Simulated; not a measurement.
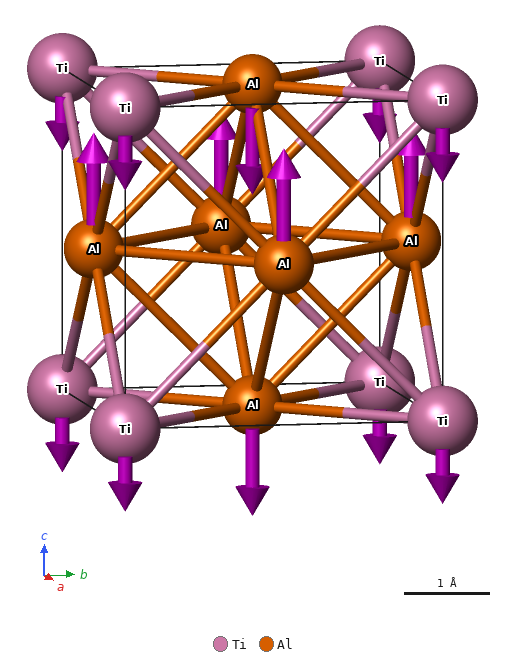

One vibrational mode of a crystal of TiAl$_{3}$ relaxed at 18 GPa at the zone centre. The purple arrows are the displacements of the atoms (eigenvector over the root of the mass), of arbitrary overall length and sign. The picture is a ball-and-stick view of the cell of the calculation, seen from a free direction.

Level of theory: DFT PBE, scalar-relativistic, plane waves, PAW. (plane-wave cutoff 420 eV; k-point mesh 12 × 12 × 12; occupations fermi dirac; smearing width 0.15 eV; target pressure 18 GPa; no spin polarisation)

The frequencies depend somewhat on the k-mesh and the smearing.

**Give the symmetry, activity and frequency of this mode.**

This is the T₁u mode (triply degenerate; one member of the set is drawn) at 423 cm⁻¹, the highest optical level, infrared-active by symmetry. All motion is along c; the kinetic energy is shared as Al 82 %, Ti 18 %. The crystal is a metal, so free carriers screen the infrared response.

Time and hardware: the PBE phonon run behind this took 97 s of wall time on one thread of Intel Xeon Platinum 8175M (Skylake/Cascade Lake), with a peak memory of 1.3 GiB. The host was shared, and the program was a development build.
